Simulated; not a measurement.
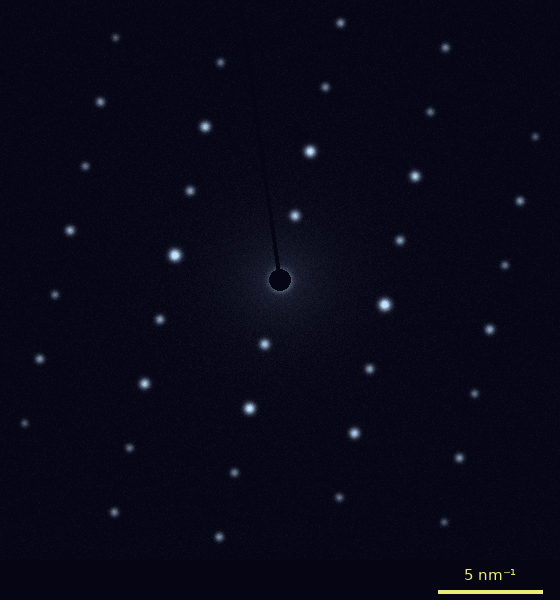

The pattern is a kinematic simulation for 80 kV electrons (no multiple scattering; isotropic B = 0.3 Å²).

It belongs to ErS, space group Fm-3m (No. 225), a = 5.44 Å. Structure: the input geometry of an electronic-structure calculation (not necessarily at equilibrium).

```json
{"atom": "Er", "site": "4a", "symmetry": "m-3m", "x": "0.0000", "y": "0.0000", "z": "0.0000"}
{"atom": "S", "site": "4b", "symmetry": "m-3m", "x": "0.5000", "y": "0.0000", "z": "0.0000"}
```

**Which low-index zone axis gives this pattern?**

The spots form a rectangular net whose two shortest vectors correspond to d = 3.14 Å and 1.92 Å, 90.0° apart. They index as -1 1 1 and 0 -2 2, so the zone axis is [211] (or an equivalent direction of <211>).

**Which reflections of this zone are missing, and why?**

The lattice centring (F) removes all reflections that break h + k = 2n, h + l = 2n.

Cost: the run behind this (2 atoms in its input) needed 8.8 s (wall time) on 2 threads of Arm Neoverse V1, with a peak memory of 0.44 GiB. The host was shared, so the time is rough. The program was a development build.
